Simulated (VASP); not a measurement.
Optical-spectrum calculation of Rh (part 2 of 3)

The same run, continued: Rh (Fm-3m, 1 atom in the cell); Kohn-Sham DFT of a periodic cell, TPSS with D3(BJ), VASP PAW PBE potentials, gw, no spin polarisation (VASP 6.6.1); cutoff 600 eV, 12×12×12 k-mesh, Gaussian smearing of 0.05 eV. The structure derives from an entry of the Crystallography Open Database.

Geometry of the input (Å; fractional positions):
```
0.0000  1.8979  1.8979
1.8979  0.0000  1.8979
1.8979  1.8979  0.0000
Rh 0.0000  0.0000  0.0000
```

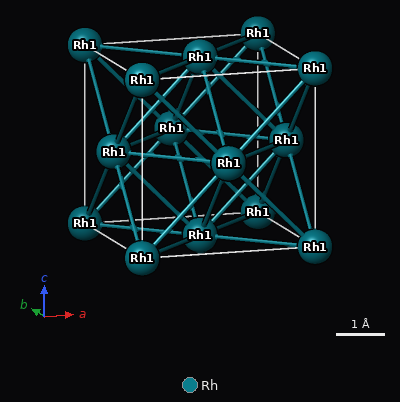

*The structure (ball-and-stick view of the cell 4 times as large as that of the calculation, set on its symmetry axes, seen at an oblique angle; atoms are numbered from 1 in the order of the input).*

**Parts of OUTCAR, continued**
```
  FORCE on cell =-STRESS in cart. coord.  units (eV):
  Direction    XX          YY          ZZ          XY          YZ          ZX
  --------------------------------------------------------------------------------------
  -------------------------------------------------------------------------------------
  Total      -0.91430    -0.91430    -0.91430     0.00000     0.00000    -0.00000
  in kB    -107.14814  -107.14814  -107.14814     0.00000     0.00000    -0.00000
  external pressure =     -107.15 kB  Pullay stress =        0.00 kB

 VOLUME and BASIS-vectors are now :
 -----------------------------------------------------------------------------
  energy-cutoff  :      600.00
  volume of cell :       13.67
      direct lattice vectors                 reciprocal lattice vectors
     0.000000000  1.897850000  1.897850000    -0.263456016  0.263456016  0.263456016
     1.897850000  0.000000000  1.897850000     0.263456016 -0.263456016  0.263456016
     1.897850000  1.897850000  0.000000000     0.263456016  0.263456016 -0.263456016

 POSITION                                       TOTAL-FORCE (eV/Angst)
 -----------------------------------------------------------------------------------
      0.00000      0.00000      0.00000        -0.000000      0.000000      0.000000
 -----------------------------------------------------------------------------------
    total drift:                               -0.000000      0.000000     -0.000000

  FREE ENERGIE OF THE ION-ELECTRON SYSTEM (eV)
  ---------------------------------------------------
  free  energy   TOTEN  =       -15.9123009891 eV

  energy  without entropy=      -15.9105100669  energy(sigma->0) =      -15.91140553

 electrical conductivity sigma (Mega S m-1) (frequency dependency in vasprun.xml)
  --------------------------------------------------------------------------------------
       0.256      -0.000      -0.000
      -0.000       0.256      -0.000
       0.000       0.000       0.256

  frequency dependent IMAGINARY DIELECTRIC FUNCTION (independent particle, no local field effects) density-density
     E(ev)      X         Y         Z        XY        YZ        ZX
  --------------------------------------------------------------------------------------------------------------
     0.00000    -0.00000    -0.00000    -0.00000     0.00000     0.00000    -0.00000
     2.39011    19.24090    19.24090    19.24090     0.00000     0.00000     0.00000
     4.78022     3.01702     3.01702     3.01702     0.00000     0.00000     0.00000
     7.17033     1.04665     1.04665     1.04665     0.00000     0.00000    -0.00000
     9.56044     0.62238     0.62238     0.62238     0.00000    -0.00000     0.00000
    11.95055     3.66631     3.66631     3.66631     0.00000    -0.00000     0.00000
    14.34067     2.46067     2.46067     2.46067     0.00000     0.00000    -0.00000
    16.73078     1.81920     1.81920     1.81920    -0.00000    -0.00000    -0.00000
    19.12089     4.05896     4.05896     4.05896     0.00000     0.00000    -0.00000
    21.51100     2.30051     2.30051     2.30051    -0.00000     0.00000    -0.00000
    23.90111     1.66795     1.66795     1.66795     0.00000     0.00000    -0.00000
    26.29122     1.30950     1.30950     1.30950    -0.00000    -0.00000     0.00000
    28.68133     1.18429     1.18429     1.18429    -0.00000    -0.00000    -0.00000
    31.07144     1.02916     1.02916     1.02916     0.00000     0.00000    -0.00000
    33.46155     0.56105     0.56105     0.56105    -0.00000     0.00000    -0.00000
    35.85166     0.48172     0.48172     0.48172    -0.00000    -0.00000    -0.00000
    38.24177     0.50082     0.50082     0.50082    -0.00000     0.00000     0.00000
    40.63189     0.37959     0.37959     0.37959     0.00000     0.00000    -0.00000
    43.02200     0.69516     0.69516     0.69516    -0.00000    -0.00000     0.00000
    45.41211     0.41635     0.41635     0.41635     0.00000    -0.00000    -0.00000
    47.80222     2.44351     2.44351     2.44351     0.00000     0.00000    -0.00000
    50.19233     0.63151     0.63151     0.63151     0.00000    -0.00000     0.00000
    52.58244     0.57840     0.57840     0.57840     0.00000     0.00000    -0.00000
    54.97255     0.28045     0.28045     0.28045     0.00000    -0.00000     0.00000
    57.36266     0.29674     0.29674     0.29674     0.00000    -0.00000    -0.00000
    59.75277     0.49492     0.49492     0.49492     0.00000     0.00000    -0.00000
    62.14288     0.26446     0.26446     0.26446     0.00000     0.00000     0.00000
    64.53299     0.21034     0.21034     0.21034     0.00000     0.00000     0.00000
    66.92311     0.12457     0.12457     0.12457     0.00000     0.00000     0.00000
    69.31322     0.09663     0.09663     0.09663    -0.00000    -0.00000    -0.00000
    71.70333     0.03327     0.03327     0.03327     0.00000    -0.00000     0.00000
    74.09344     0.05315     0.05315     0.05315     0.00000    -0.00000     0.00000
    76.48355     0.04575     0.04575     0.04575    -0.00000     0.00000    -0.00000
    78.87366     0.03634     0.03634     0.03634     0.00000     0.00000     0.00000
    81.26377     0.03956     0.03956     0.03956    -0.00000    -0.00000    -0.00000
    83.65388     0.03147     0.03147     0.03147    -0.00000    -0.00000    -0.00000
    86.04399     0.02476     0.02476     0.02476    -0.00000    -0.00000     0.00000
    88.43410     0.02696     0.02696     0.02696     0.00000     0.00000     0.00000
    90.82422     0.01334     0.01334     0.01334    -0.00000    -0.00000     0.00000
    93.21433     0.01158     0.01158     0.01158    -0.00000    -0.00000    -0.00000
    95.60444     0.00932     0.00932     0.00932     0.00000    -0.00000     0.00000
    97.99455     0.00858     0.00858     0.00858     0.00000     0.00000     0.00000
   100.38466     0.01901     0.01901     0.01901    -0.00000    -0.00000     0.00000
   102.77477     0.01156     0.01156     0.01156     0.00000    -0.00000    -0.00000
   105.16488     0.01031     0.01031     0.01031     0.00000    -0.00000    -0.00000
   107.55499     0.01406     0.01406     0.01406     0.00000     0.00000     0.00000
   109.94510     0.01450     0.01450     0.01450    -0.00000    -0.00000     0.00000
   112.33521     0.00765     0.00765     0.00765     0.00000     0.00000    -0.00000
   114.72532     0.00737     0.00737     0.00737    -0.00000    -0.00000     0.00000
   117.11544     0.01034     0.01034     0.01034     0.00000     0.00000    -0.00000
   119.50555     0.00896     0.00896     0.00896     0.00000     0.00000    -0.00000
   121.89566     0.01242     0.01242     0.01242    -0.00000    -0.00000     0.00000
   124.28577     0.01052     0.01052     0.01052     0.00000    -0.00000    -0.00000
   126.67588     0.00615     0.00615     0.00615     0.00000     0.00000    -0.00000
   129.06599     0.00506     0.00506     0.00506    -0.00000    -0.00000     0.00000
   131.45610     0.00284     0.00284     0.00284     0.00000     0.00000    -0.00000
   133.84621     0.00390     0.00390     0.00390     0.00000     0.00000    -0.00000
   136.23632     0.00512     0.00512     0.00512    -0.00000    -0.00000     0.00000
   138.62643     0.00635     0.00635     0.00635    -0.00000    -0.00000    -0.00000
   141.01654     0.00466     0.00466     0.00466     0.00000    -0.00000    -0.00000
   143.40666     0.00709     0.00709     0.00709    -0.00000    -0.00000    -0.00000
   145.79677     0.00532     0.00532     0.00532     0.00000     0.00000    -0.00000
   148.18688     0.00527     0.00527     0.00527     0.00000     0.00000    -0.00000
   150.57699     0.00422     0.00422     0.00422    -0.00000    -0.00000    -0.00000
   152.96710     0.00374     0.00374     0.00374     0.00000    -0.00000    -0.00000
   155.35721     0.00277     0.00277     0.00277     0.00000     0.00000    -0.00000
   157.74732     0.00879     0.00879     0.00879    -0.00000    -0.00000     0.00000
   160.13743     0.00458     0.00458     0.00458     0.00000     0.00000     0.00000
   162.52754     0.00328     0.00328     0.00328     0.00000     0.00000     0.00000
   164.91765     0.00149     0.00149     0.00149     0.00000     0.00000    -0.00000
   167.30776     0.00341     0.00341     0.00341    -0.00000     0.00000    -0.00000
   169.69788     0.00143     0.00143     0.00143     0.00000    -0.00000     0.00000
   172.08799     0.00104     0.00104     0.00104     0.00000    -0.00000     0.00000
   174.47810     0.00107     0.00107     0.00107     0.00000     0.00000    -0.00000
   176.86821     0.00113     0.00113     0.00113     0.00000     0.00000    -0.00000
   179.25832     0.00058     0.00058     0.00058    -0.00000     0.00000    -0.00000
   181.64843     0.00060     0.00060     0.00060    -0.00000    -0.00000     0.00000
   184.03854     0.00075     0.00075     0.00075     0.00000     0.00000     0.00000
   186.42865     0.00196     0.00196     0.00196     0.00000    -0.00000    -0.00000
   188.81876     0.00071     0.00071     0.00071    -0.00000    -0.00000     0.00000
   191.20887     0.00071     0.00071     0.00071     0.00000     0.00000    -0.00000
   193.59898     0.00051     0.00051     0.00051     0.00000     0.00000    -0.00000
   195.98910     0.00024     0.00024     0.00024     0.00000     0.00000    -0.00000
   198.37921     0.00000     0.00000     0.00000     0.00000     0.00000    -0.00000
   200.76932     0.00000     0.00000     0.00000     0.00000     0.00000    -0.00000
   203.15943     0.00000     0.00000     0.00000     0.00000     0.00000    -0.00000
   205.54954     0.00000     0.00000     0.00000     0.00000     0.00000    -0.00000
   207.93965     0.00000     0.00000     0.00000     0.00000     0.00000    -0.00000
   210.32976     0.00000     0.00000     0.00000     0.00000     0.00000    -0.00000
   212.71987     0.00000     0.00000     0.00000     0.00000     0.00000    -0.00000
   215.10998     0.00000     0.00000     0.00000     0.00000     0.00000    -0.00000
   217.50009     0.00000     0.00000     0.00000     0.00000     0.00000    -0.00000
   219.89020     0.00000     0.00000     0.00000     0.00000     0.00000    -0.00000
   222.28032     0.00000     0.00000     0.00000     0.00000     0.00000    -0.00000
   224.67043     0.00000     0.00000     0.00000     0.00000     0.00000    -0.00000
   227.06054     0.00000     0.00000     0.00000     0.00000     0.00000    -0.00000
   229.45065     0.00000     0.00000     0.00000     0.00000     0.00000    -0.00000
   231.84076     0.00000     0.00000     0.00000     0.00000     0.00000    -0.00000
   234.23087     0.00000     0.00000     0.00000     0.00000     0.00000    -0.00000
   236.62098     0.00000     0.00000     0.00000     0.00000     0.00000    -0.00000

  frequency dependent      REAL DIELECTRIC FUNCTION (independent particle, no local field effects) density-density
     E(ev)        X           Y           Z          XY          YZ          ZX
  --------------------------------------------------------------------------------------------------------------
     0.00000   396.86631   396.86631   396.86631     0.00000     0.00000    -0.00000
     2.39011    -9.29331    -9.29331    -9.29331     0.00000     0.00000     0.00000
     4.78022    -2.30170    -2.30170    -2.30170     0.00000     0.00000     0.00000
     7.17033     0.09772     0.09772     0.09772    -0.00000     0.00000     0.00000
     9.56044     2.66288     2.66288     2.66288    -0.00000     0.00000     0.00000
    11.95055     1.81903     1.81903     1.81903    -0.00000    -0.00000     0.00000
    14.34067     1.52603     1.52603     1.52603     0.00000     0.00000    -0.00000
    16.73078     1.68041     1.68041     1.68041     0.00000     0.00000    -0.00000
    19.12089     1.40339     1.40339     1.40339    -0.00000    -0.00000     0.00000
    21.51100    -0.35474    -0.35474    -0.35474    -0.00000     0.00000     0.00000
    23.90111    -0.15355    -0.15355    -0.15355     0.00000     0.00000     0.00000
    26.29122     0.17928     0.17928     0.17928     0.00000     0.00000    -0.00000
    28.68133     0.59469     0.59469     0.59469    -0.00000    -0.00000     0.00000
    31.07144    -0.04583    -0.04583    -0.04583     0.00000    -0.00000     0.00000
    33.46155     0.39715     0.39715     0.39715     0.00000    -0.00000     0.00000
    35.85166     0.62429     0.62429     0.62429    -0.00000    -0.00000     0.00000
    38.24177     0.71252     0.71252     0.71252    -0.00000    -0.00000    -0.00000
    40.63189     0.74944     0.74944     0.74944     0.00000     0.00000     0.00000
    43.02200     0.89465     0.89465     0.89465     0.00000     0.00000    -0.00000
    45.41211     0.83113     0.83113     0.83113    -0.00000    -0.00000     0.00000
    47.80222     0.48557     0.48557     0.48557     0.00000     0.00000     0.00000
    50.19233     0.41675     0.41675     0.41675     0.00000     0.00000     0.00000
    52.58244     0.16036     0.16036     0.16036    -0.00000    -0.00000    -0.00000
    54.97255     0.39650     0.39650     0.39650    -0.00000    -0.00000     0.00000
    57.36266     0.32713     0.32713     0.32713     0.00000    -0.00000    -0.00000
    59.75277     0.45715     0.45715     0.45715    -0.00000    -0.00000    -0.00000
    62.14288     0.51060     0.51060     0.51060     0.00000     0.00000     0.00000
    64.53299     0.47387     0.47387     0.47387    -0.00000     0.00000    -0.00000
    66.92311     0.53190     0.53190     0.53190    -0.00000    -0.00000     0.00000
    69.31322     0.57176     0.57176     0.57176     0.00000    -0.00000     0.00000
    71.70333     0.62465     0.62465     0.62465    -0.00000    -0.00000     0.00000
    74.09344     0.65838     0.65838     0.65838    -0.00000    -0.00000     0.00000
    76.48355     0.69584     0.69584     0.69584     0.00000    -0.00000     0.00000
    78.87366     0.72072     0.72072     0.72072     0.00000    -0.00000     0.00000
    81.26377     0.74946     0.74946     0.74946    -0.00000    -0.00000     0.00000
    83.65388     0.74785     0.74785     0.74785    -0.00000     0.00000    -0.00000
    86.04399     0.77741     0.77741     0.77741    -0.00000    -0.00000     0.00000
    88.43410     0.77060     0.77060     0.77060     0.00000    -0.00000     0.00000
    90.82422     0.78282     0.78282     0.78282     0.00000    -0.00000     0.00000
    93.21433     0.80715     0.80715     0.80715     0.00000    -0.00000     0.00000
    95.60444     0.81926     0.81926     0.81926     0.00000    -0.00000     0.00000
    97.99455     0.83268     0.83268     0.83268     0.00000    -0.00000     0.00000
   100.38466     0.84721     0.84721     0.84721     0.00000    -0.00000     0.00000
   102.77477     0.85094     0.85094     0.85094     0.00000    -0.00000     0.00000
   105.16488     0.85481     0.85481     0.85481     0.00000    -0.00000     0.00000
   107.55499     0.87010     0.87010     0.87010     0.00000     0.00000     0.00000
   109.94510     0.86706     0.86706     0.86706     0.00000    -0.00000     0.00000
   112.33521     0.87829     0.87829     0.87829     0.00000    -0.00000     0.00000
   114.72532     0.88060     0.88060     0.88060     0.00000     0.00000     0.00000
   117.11544     0.88806     0.88806     0.88806    -0.00000    -0.00000     0.00000
   119.50555     0.89343     0.89343     0.89343     0.00000    -0.00000     0.00000
   121.89566     0.89836     0.89836     0.89836    -0.00000    -0.00000     0.00000
   124.28577     0.89870     0.89870     0.89870     0.00000    -0.00000     0.00000
   126.67588     0.89955     0.89955     0.89955     0.00000     0.00000     0.00000
   129.06599     0.90549     0.90549     0.90549     0.00000    -0.00000     0.00000
   131.45610     0.91016     0.91016     0.91016     0.00000    -0.00000     0.00000
   133.84621     0.91464     0.91464     0.91464     0.00000    -0.00000     0.00000
   136.23632     0.91958     0.91958     0.91958     0.00000    -0.00000     0.00000
   138.62643     0.92120     0.92120     0.92120    -0.00000    -0.00000     0.00000
   141.01654     0.92616     0.92616     0.92616     0.00000    -0.00000     0.00000
   143.40666     0.92628     0.92628     0.92628    -0.00000    -0.00000     0.00000
   145.79677     0.93161     0.93161     0.93161     0.00000    -0.00000     0.00000
   148.18688     0.92950     0.92950     0.92950     0.00000    -0.00000     0.00000
   150.57699     0.93151     0.93151     0.93151     0.00000    -0.00000     0.00000
   152.96710     0.93456     0.93456     0.93456     0.00000    -0.00000     0.00000
   155.35721     0.93856     0.93856     0.93856     0.00000    -0.00000     0.00000
   157.74732     0.93978     0.93978     0.93978    -0.00000    -0.00000     0.00000
   160.13743     0.94050     0.94050     0.94050     0.00000    -0.00000     0.00000
   162.52754     0.94093     0.94093     0.94093    -0.00000    -0.00000     0.00000
   164.91765     0.94057     0.94057     0.94057    -0.00000    -0.00000     0.00000
   167.30776     0.94366     0.94366     0.94366     0.00000    -0.00000     0.00000
   169.69788     0.94661     0.94661     0.94661     0.00000    -0.00000     0.00000
   172.08799     0.94841     0.94841     0.94841    -0.00000    -0.00000     0.00000
   174.47810     0.94956     0.94956     0.94956     0.00000     0.00000     0.00000
   176.86821     0.95134     0.95134     0.95134     0.00000    -0.00000     0.00000
   179.25832     0.95256     0.95256     0.95256     0.00000    -0.00000     0.00000
   181.64843     0.95425     0.95425     0.95425     0.00000    -0.00000     0.00000
   184.03854     0.95561     0.95561     0.95561     0.00000     0.00000     0.00000
   186.42865     0.95684     0.95684     0.95684     0.00000    -0.00000     0.00000
   188.81876     0.95753     0.95753     0.95753     0.00000    -0.00000     0.00000
   191.20887     0.95850     0.95850     0.95850     0.00000    -0.00000     0.00000
   193.59898     0.95950     0.95950     0.95950     0.00000    -0.00000     0.00000
   195.98910     0.96029     0.96029     0.96029     0.00000    -0.00000     0.00000
   198.37921     0.96162     0.96162     0.96162     0.00000    -0.00000     0.00000
   200.76932     0.96282     0.96282     0.96282     0.00000    -0.00000     0.00000
   203.15943     0.96385     0.96385     0.96385     0.00000    -0.00000     0.00000
   205.54954     0.96481     0.96481     0.96481     0.00000    -0.00000     0.00000
   207.93965     0.96572     0.96572     0.96572     0.00000    -0.00000     0.00000
   210.32976     0.96657     0.96657     0.96657     0.00000    -0.00000     0.00000
   212.71987     0.96740     0.96740     0.96740     0.00000    -0.00000     0.00000
   215.10998     0.96818     0.96818     0.96818     0.00000    -0.00000     0.00000
   217.50009     0.96894     0.96894     0.96894     0.00000    -0.00000     0.00000
   219.89020     0.96966     0.96966     0.96966     0.00000    -0.00000     0.00000
   222.28032     0.97036     0.97036     0.97036     0.00000    -0.00000     0.00000
   224.67043     0.97103     0.97103     0.97103     0.00000    -0.00000     0.00000
   227.06054     0.97168     0.97168     0.97168     0.00000    -0.00000     0.00000
   229.45065     0.97230     0.97230     0.97230     0.00000    -0.00000     0.00000
   231.84076     0.97290     0.97290     0.97290     0.00000    -0.00000     0.00000
   234.23087     0.97349     0.97349     0.97349     0.00000    -0.00000     0.00000
   236.62098     0.97405     0.97405     0.97405     0.00000    -0.00000     0.00000
```

Command: `mpirun -np 1 vasp_std > vasp.out`.
